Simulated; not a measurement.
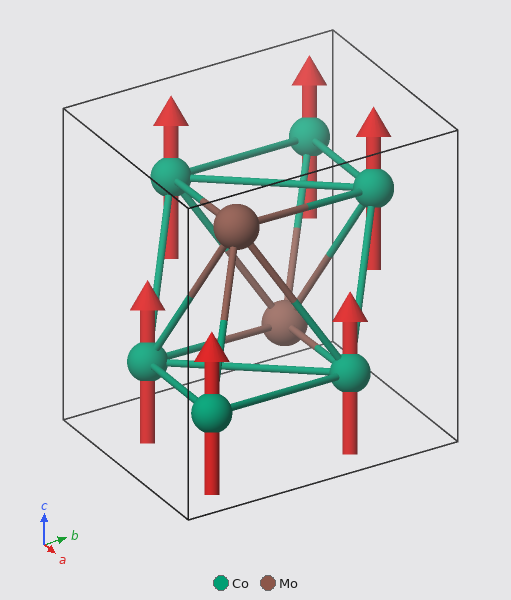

Ball-and-stick model, viewed slightly off an axis. Lines trace the edges of the simulation cell. Arrows are the site magnetic moments above 0.25 μB; longer means larger, and red and blue are up and down (without spin-orbit coupling the axis itself is arbitrary).

This is the state reached for Co₃Mo. The calculation used an electronic-structure code, DFT PBE, scalar-relativistic, plane waves, PAW, with plane-wave cutoff 420 eV, 12×12×10 k-mesh, Gaussian smearing of 0.1 eV, collinear spins.

Q: What do the arrows say about the order?

A: Ferromagnetic (within this cell). Site moments: 6 Co +0.4 μB. The net spin moment of the whole cell is 1.9 μB, including what lies between the atoms and on sites without an arrow.

The structure was taken from a structure listed in the Materials Project. This is the structure after a relaxation with DFT PBE, scalar-relativistic, plane waves, PAW.

Cost: the PBE cell relaxation behind this (8 atoms in its input) took 17 min (wall time) on one thread of Arm Neoverse V1, with a peak memory of 1.3 GiB. The host was shared, so the time is rough. The program was a development build.
